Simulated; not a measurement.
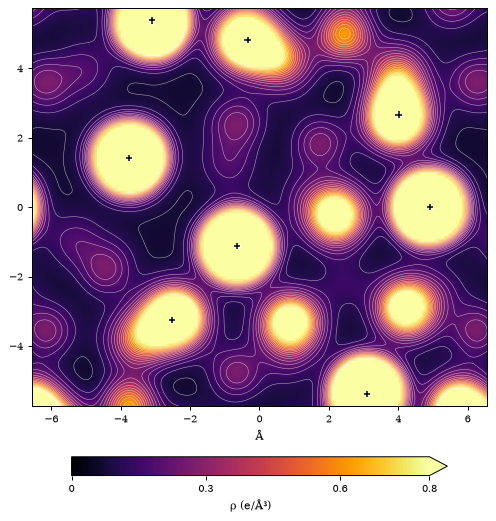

The valence electron density on a plane through atoms (crosses mark nuclei in the plane).

The calculation used an electronic-structure code, DFT PBEsol, scalar-relativistic, plane waves, PAW.

Candidates:
A. SnF₄, a = 4.11 Å, b = 4.11 Å, c = 8.16 Å, α = 90.00°, β = 90.00°, γ = 90.00°. Space group I4/mmm.
B. La₂C₃, a = 8.79 Å, b = 8.79 Å, c = 8.79 Å, α = 90.00°, β = 90.00°, γ = 90.00°. Space group I-43d; changed on purpose from its base cell (volume × 1.03, shape and atoms relaxed); computed pressure about −3 GPa in this cell.

> Which system is this?

Candidate B: La₂C₃ on the (111) plane of the conventional cell, which holds La and C. La–C (2.82 Å): the density is about 0.23 e/Å³ at the midpoint.

Run times: of two timed runs behind this, the shorter took 77 s of wall time and the longer 3.1 min, on 2 to 4 threads of AMD EPYC (Zen 3) or Intel Xeon at 2.5 GHz (Skylake/Cascade Lake). Shared hosts; development build.
